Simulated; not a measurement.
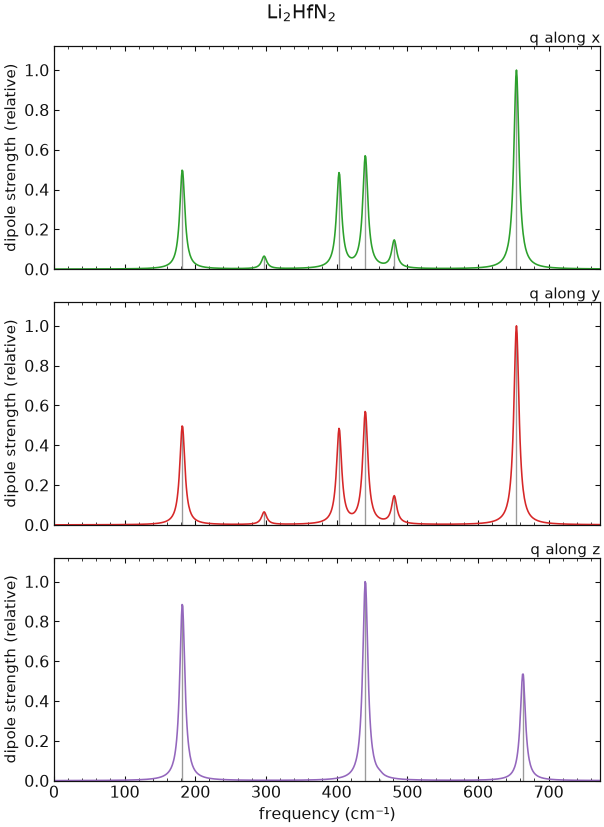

The picture above shows the polar optical modes, transverse and longitudinal, for each direction of approach to the zone centre for Li₂HfN₂, space group P-3m1 (No. 164). Lines are broadened by Lorentzians of 8.8 cm⁻¹ full width; each panel is scaled to its strongest line.

The given structure:
```
CELL_PARAMETERS angstrom
3.25853 0.00000 0.00000
-1.62927 2.82197 0.00000
0.00000 0.00000 5.46854
ATOMIC_POSITIONS crystal
Li 0.66667 0.33333 0.38180
Li 0.33333 0.66667 0.61820
Hf 0.00000 0.00000 0.00000
N 0.66667 0.33333 0.77838
N 0.33333 0.66667 0.22162
```

Method: optical phonons of an insulator on the approach to the zone centre along x, y and z with the field of polar modes, imaginary frequencies are negative; plane waves with PAW datasets. Level: PBE, no spin polarisation.

| setting | value |
| --- | --- |
| wave cutoff | 420 eV |
| k mesh | 9×9×6 |
| occupations | fixed |
| pressure | 0 GPa |

Where do the polar lines stronger than 2 % of the strongest lie for each direction?

Along x the polar lines lie at 181.8, 297.5, 403.6, 440.7, 481.6, 654.5 cm⁻¹; along y the polar lines lie at 181.8, 297.5, 403.6, 440.7, 481.6, 654.5 cm⁻¹; along z the polar lines lie at 181.8, 440.7, 663.6 cm⁻¹.

Note: odd k mesh can miss points on the zone edge.

The PBE phonon run behind this needed 3.8 min (wall time) on one thread (processor not recorded). The program was a development build.
